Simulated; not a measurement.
# NbSb2 (C2/m): reference runs

How does NbSb2 come out in PBEsol? The cell is run as given and disturbed.

All numbers are computed with an electronic-structure code; they aren't measurements. Logs are shortened: lines on timing, memory, paths and dates and some standing lists are left out, and cuts for length are marked.

## Step 1: The crystal as given

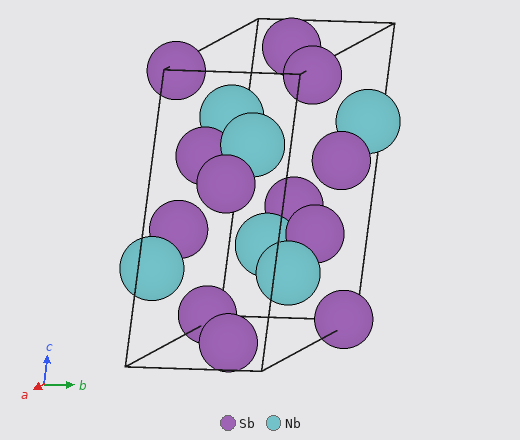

The structure, seen slightly off an axis (antimony purple, niobium teal).

## Step 2: Single point, PBEsol

Contents of input.yaml:

```yaml
crystal:
  lattice:
    - [5.1195, -1.81595, 0.0]
    - [5.1195, 1.81595, 0.0]
    - [-4.1753136159, 0.0, 7.2114939651]
  atoms:
    - { symbol: Sb, position: [0.404, 0.404, 0.607] }
    - { symbol: Sb, position: [0.596, 0.596, 0.393] }
    - { symbol: Sb, position: [0.858, 0.858, 0.973] }
    - { symbol: Sb, position: [0.142, 0.142, 0.027] }
    - { symbol: Nb, position: [0.157, 0.157, 0.696] }
    - { symbol: Nb, position: [0.843, 0.843, 0.304] }
hamiltonian:
  xc: pbesol
  pseudopotentials: { kind: paw }
kpoints:
  mp_grid: { grid: [8, 8, 4] }
scf:
  occupations: { method: fermi_dirac, width: 0.05 }
output:
  forces: true
  stress: true
  eigenvalues: true
```

Potentials or basis: built-in PAW.

On the command line:

```console
> dft run input.yaml --threads 2 --pin off --max-ram 5632MiB --backend cpu --events-out ev --progress --plain --runs-dir out
```

The log of the run:

```text
Warning: RAYON_NUM_THREADS=2 ignored (pool sized by the plan → 2); use --threads N
Engine: dft, x86_64-unknown-linux-gnu
Pseudopotentials: kind: paw
Pseudopotential: Sb, paw, valence charge 15, recommended cutoff 420 eV (normal), Sb.paw
Pseudopotential: Nb, paw, valence charge 13, recommended cutoff 420 eV (normal), Nb.paw
Functional definition: PBEsol
  exchange = pbesol_x
  correlation = pbesol_c
Crystal: 6 atoms, lattice volume = 134.087 Å³
Basis set: ecut = 420 eV, 2605 PW (Γ), exchange–correlation on 80×80×120 points (8 copies of the dense FFT grid, shifted against one another)
Bands: 52, of which v1, the nominal top of the filled ones, is band 43 counted from 1 (42 counted from 0)
Symmetry: 4 space group operations
Space group: C2/m (ITA 12), of the structure as read, at distance tolerance 5.1e-5 Å
k-points: 78 of 256
Non-local potential: Sb, projectors of the file, l = 0: 2, l = 1: 2, l = 2: 2, l = 3: 2
Non-local potential: Nb, projectors of the file, l = 0: 3, l = 1: 2, l = 2: 2, l = 3: 1
PAW form: soft (Blöchl's): semilocal exchange-correlation on the pseudo side does not see the compensation charge
PAW frozen core: Sb, regenerated for the run's functional, and the local potential with it (the file was generated under x = pbe(κ = 0.804, μ = 0.2195149727645171), c = pbe(β = 0.06672455060314922))
PAW frozen core: Nb, regenerated for the run's functional, and the local potential with it (the file was generated under x = pbe(κ = 0.804, μ = 0.2195149727645171), c = pbe(β = 0.06672455060314922))
PAW one-centre angular grid: Sb, 590 points (default); XC on 64 Gauss nodes
PAW one-centre angular grid: Nb, 590 points (default); XC on 64 Gauss nodes
Initial density: superposition of atomic densities (neutral atoms: chi_scale 0, normalization atom), corrected by the library's trained network
Initial wavefunctions: pseudopotential atomic-orbital guess
Functional: x = pbesol(κ = 0.804, μ = 0.12345679012345678), c = pbesol(β = 0.046)
SCF iter   1: F=—  HF=-34625.137658 eV  |F-HF|=—  |Δ(HF+E_count)|=         —  Δρ=6.57e-3  dr2=7.01e-2  ethr=1.77e-3  ⟨swp⟩=7.0  Hψ=16441  notcnv=0  defer=11
preconditioner: auto → Kerker (q_TF=auto, 2.534 Å⁻¹)  [metal: Δε(μ)=0.051 eV  Ē_g=6.857 eV  σ=0.050 eV  W_gap=0.25  n_scr=34 (ndim 8)  ℏωp=17.6 eV  f_vac=0.000  D(μ)=0.96/eV (n_scr^D=2)]
SCF iter   2: F=—  HF=-34625.129655 eV  |F-HF|=—  |Δ(HF+E_count)|=   8.00e-3  Δρ=3.58e-3  dr2=2.20e-2  ethr=8.15e-5  ⟨swp⟩=1.6  Hψ=4850  notcnv=0  defer=59
SCF iter   3: F=—  HF=-34625.126685 eV  |F-HF|=—  |Δ(HF+E_count)|=   2.97e-3  Δρ=4.20e-4  dr2=3.33e-4  ethr=2.56e-5  ⟨swp⟩=2.0  Hψ=4619  notcnv=0  defer=59
SCF iter   4: F=—  HF=-34625.126666 eV  |F-HF|=—  |Δ(HF+E_count)|=   1.88e-5  Δρ=9.67e-5  dr2=3.01e-5  ethr=3.88e-7  ⟨swp⟩=2.0  Hψ=5036  notcnv=0  defer=59
SCF iter   5: F=—  HF=-34625.126618 eV  |F-HF|=—  |Δ(HF+E_count)|=   4.81e-5  Δρ=3.42e-5  dr2=4.42e-6  ethr=3.49e-8  ⟨swp⟩=2.0  Hψ=4838  notcnv=0  defer=59
SCF iter   6: F=—  HF=-34625.126617 eV  |F-HF|=—  |Δ(HF+E_count)|=   7.17e-7  Δρ=1.20e-5  dr2=3.63e-7  ethr=5.13e-9  ⟨swp⟩=2.0  Hψ=5001  notcnv=0  defer=60
SCF iter   7: F=-34625.126617 eV  HF=-34625.126617 eV  |F-HF|=2.85e-8  |Δ(HF+E_count)|=   6.53e-8  Δρ=3.51e-6  dr2=3.43e-8  ethr=1.16e-10  ⟨swp⟩=10.3  Hψ=16321  notcnv=0
SCF 1 converged in 7 iterations: F = -34625.126617 eV  dr2 = 3.43e-8
SCF converged after 7 iterations
Free energy (F): -34625.126617 eV
Harris-Foulkes:  -34625.126617 eV  (|F-HF|=2.85e-8)
Internal energy: -34625.118444 eV  (E = F + TS)
E sigma→0 (E₀):  -34625.122531 eV
Entropy (-TS):   -0.008173 eV (-1.362 meV/atom)
Fermi energy:    14.085266 eV
--- Per-component energies (eV) ---
  E_band       = -658.709034
  E_kinetic    = 1624.228122
  E_local      = -7114.856985  (includes V_loc(G=0)·N_el)
  E_nonlocal   = 1706.188909
  E_hartree    = 3073.461404
  E_xc         = -901.611074
  E_vxc        = -815.453994  (∫ρ·V_xc dr)
  E_paw        = -24041.270373  (= ΣΔE_a)
  E_vpaw       = -2205.739239  (= ΣTr[D̂ρ^β])
  E_aug_tail   = 0.000005  (compensation charges beyond the density's cutoff)
  E_ewald      = -8972.963299
  E_core_change = 1.704846  (= ΣΔE_core)
  E_smearing   = -0.008173  (= −TS)
  E_closure    = 0.000000  (closes the sum)
  Σ components = -34625.126617   (vs F -34625.126617, Δ=0.00e0)
--- Forces (eV/Å), atoms counted from 1 ---
  atom   1  Sb     0.02717484     0.00000000     0.20898508
  atom   2  Sb    -0.02717484    -0.00000000    -0.20898508
  atom   3  Sb    -0.55879938     0.00000000    -0.48326759
  atom   4  Sb     0.55879938    -0.00000000     0.48326759
  atom   5  Nb    -0.21184149     0.00000000    -0.46043623
  atom   6  Nb     0.21184149    -0.00000000     0.46043623
  max |Σ_I F_I| component: 1.11e-16 eV/Å
--- Stress (GPa, compression-positive) ---
        0.530124       0.000000      -0.737983
        0.000000      -1.837291      -0.000000
       -0.737983      -0.000000      -0.380191
  P = ⅓ Tr σ = -0.5625 GPa (-5.625 kbar)
--- Band table (eV; the first three rows and the last of 78) ---
  k-point 0: bands = ["-40.7784", "-40.7658", "-16.9689", "-16.9607", "-16.9217", "-16.8970", "-16.8761", "-16.8070", "-14.8623", "-14.7219", "-14.7020", "-14.7000", "-14.6501", "-14.6186", "-14.6046", "-14.5970", "-14.5966", "-14.5351", "-14.5267", "-14.5196", "-14.5124", "-14.4967", "-14.4867", "-14.4722", "-14.4705", "-14.4696", "-14.4655", "-14.4233", "1.5973", "3.5338", "5.2789", "6.7997", "8.5033", "9.3548", "9.8862", "11.5135", "12.4390", "12.5427", "12.5842", "12.6370", "13.2044", "13.4355", "13.8238", "14.5980", "15.4121", "16.3940", "16.4064", "16.9397", "16.9691", "17.1965", "18.2196", "18.5850"]
  k-point 1: bands = ["-40.7783", "-40.7659", "-16.9730", "-16.9570", "-16.9235", "-16.8957", "-16.8775", "-16.8045", "-14.8622", "-14.7220", "-14.7015", "-14.6997", "-14.6503", "-14.6186", "-14.6029", "-14.5970", "-14.5959", "-14.5336", "-14.5285", "-14.5217", "-14.5123", "-14.4971", "-14.4866", "-14.4726", "-14.4715", "-14.4695", "-14.4652", "-14.4231", "1.7494", "3.1293", "5.5144", "6.8233", "8.6858", "9.5479", "9.8470", "11.7251", "11.7892", "12.3713", "12.5747", "12.8128", "13.3224", "13.4092", "13.4852", "14.7162", "15.6418", "15.9300", "16.2660", "16.7534", "17.0429", "17.2506", "18.3194", "18.5897"]
  k-point 2: bands = ["-40.7782", "-40.7659", "-16.9761", "-16.9542", "-16.9254", "-16.8942", "-16.8790", "-16.8021", "-14.8622", "-14.7221", "-14.7009", "-14.6993", "-14.6504", "-14.6186", "-14.6010", "-14.5971", "-14.5955", "-14.5313", "-14.5304", "-14.5244", "-14.5122", "-14.4975", "-14.4865", "-14.4729", "-14.4724", "-14.4695", "-14.4649", "-14.4230", "2.0033", "2.6840", "5.6770", "6.8353", "9.0370", "9.5260", "10.0940", "10.9685", "12.2473", "12.3112", "12.3949", "12.6543", "13.0600", "13.4418", "13.9743", "14.2080", "15.8918", "15.9741", "16.0664", "16.5525", "17.0257", "17.1881", "18.3485", "18.4113"]
  k-point 77: bands = ["-40.7782", "-40.7658", "-16.9694", "-16.9595", "-16.9292", "-16.8937", "-16.8749", "-16.8075", "-14.8819", "-14.8137", "-14.7018", "-14.6247", "-14.6187", "-14.6165", "-14.5951", "-14.5925", "-14.5752", "-14.5578", "-14.5425", "-14.5310", "-14.5073", "-14.4865", "-14.4846", "-14.4826", "-14.4782", "-14.4662", "-14.4435", "-14.4332", "3.0716", "3.1145", "4.5241", "4.6805", "8.7998", "8.9489", "11.9768", "12.4239", "12.5331", "12.6097", "12.6977", "13.1459", "13.4788", "13.6526", "14.2565", "14.4179", "15.2763", "15.5321", "15.9397", "16.7297", "16.9604", "17.0763", "17.9900", "18.3628"]
```

Wall time 14 s (2 threads of AMD EPYC 7R43 (Zen 3), shared host); peak memory 0.76 GiB.

What came out:

```
Free energy            : -34625.1266 eV
Pressure               : -0.6 GPa
Largest force          : 0.739 eV/Å
Band gap on the k mesh : none (metal or under the smearing width)
```

Forces in eV/Å, atoms in the order of the input:
```
Sb   0.027  0.000  0.209
Sb  -0.027  0.000 -0.209
Sb  -0.559  0.000 -0.483
Sb   0.559  0.000  0.483
Nb  -0.212  0.000 -0.460
Nb   0.212  0.000  0.460
```

Stress tensor (GPa, compression positive):
```
 0.53  0.00 -0.74
 0.00 -1.84  0.00
-0.74  0.00 -0.38
```

Levels at points of the mesh, in eV from the Fermi level:
```tsv
k point	band 41	band 42	band 43	band 44	band 45	band 46
(0.00, 0.00, 0.00)	-0.88	-0.65	-0.26	0.51	1.33	2.31
(0.00, 0.00, -0.50)	-1.03	-0.64	-0.11	0.12	1.81	1.89
(0.00, -0.50, 0.00)	-1.57	-1.28	-0.99	1.22	1.83	1.94
(0.00, -0.50, -0.50)	-1.57	-1.26	-0.68	0.50	0.93	1.65
(-0.50, -0.50, 0.00)	-0.62	-0.17	-0.11	0.39	0.51	1.79
(-0.50, -0.50, -0.50)	-0.61	-0.43	0.17	0.33	1.19	1.45
```

The run has no spin-orbit coupling, so splittings on Sb are missing.

(Part 1 of 2 ends here.)
